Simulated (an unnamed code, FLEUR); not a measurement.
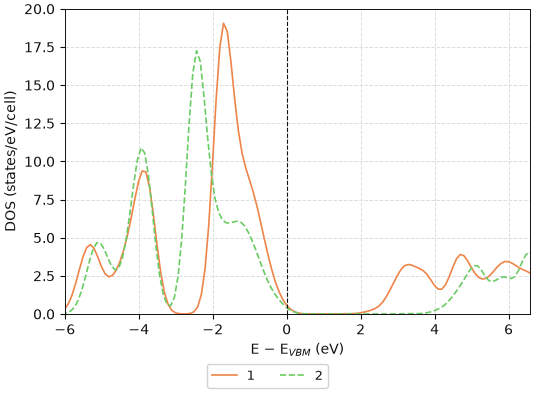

Total densities of states of wurtzite CuI, space group P6_3mc, 4 atoms in the cell (a = 4.310 Å, c = 7.090 Å (hexagonal axes)), by two methods on the same cell. The DOS curves are built from the levels of the k mesh with Gaussians 0.55 eV wide, which also blur the band edges; ripples of that width can come from the mesh. Each is counted from its own valence-band top.

Q: Which curve is which? The methods: r2SCAN (FLEUR), PBE0 (unnamed code).

A: 1 is r2SCAN (FLEUR); 2 is PBE0 (unnamed code). r2SCAN (FLEUR) gives a gap of 1.58 eV and PBE0 (unnamed code) gives a gap of 3.28 eV.

Settings. r2SCAN (FLEUR): all-electron, no spin polarisation, no spin-orbit coupling, 7×7×4 k mesh, Fermi-Dirac smearing of 0.05 eV (FLEUR). PBE0 (unnamed code): unnamed-code PAW, no spin polarisation, no spin-orbit coupling, 6×6×4 k mesh, 420 eV cutoff, Fermi-Dirac smearing of 0.05 eV (unnamed code).

Gaps are the smallest over all k points computed. The two runs differ in program as well. Spin-orbit coupling is left out, which matters for I. The usual form of CuI is zincblende. PBE0 (unnamed code): the PAW data sets were made with another functional. r2SCAN (FLEUR): the meta-GGA is that of a development version, with a GGA for the radial functions and cores and without core tails. LDA, GGA and most meta-GGA functionals understate gaps.

Wall time with 4 atoms in the input: PBE0 band structure in the unnamed code, 2.2 min on one NVIDIA H100 GPU, with 2 threads of AMD EPYC 7R13 (Zen 3). The times give a sense of scale. The hosts were shared, so the times are rough. The unnamed code was a development build.
